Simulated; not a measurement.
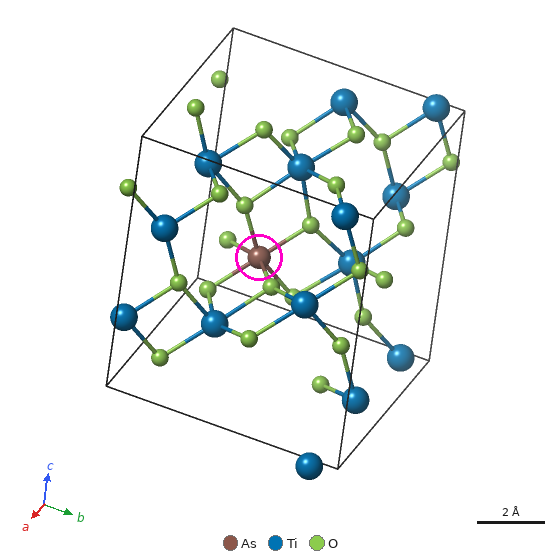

Crystal structure, ball-and-stick style, seen from a general direction. One supercell is outlined, and atoms on its boundary appear in each equivalent place. The host is TiO₂, in a cell of 30 sites, and the cell carries a charge of +1. A ring marks the defect's site.

Q: Describe the defect.

A: Arsenic on a titanium site (a substitutional impurity). It is bonded to six O in a distorted octahedral arrangement at about 1.8 Å. Some metal-metal contacts may not be counted.

The atoms were relaxed in the host's cell with the program, DFT PBEsol, scalar-relativistic, plane waves, PAW.

Run time: the PBEsol relaxation behind this (30 atoms in its input) took 27 s of wall time on 8 threads of Arm Neoverse V1, with a peak memory of 1.1 GiB. The machine was shared, and the program was a development build.
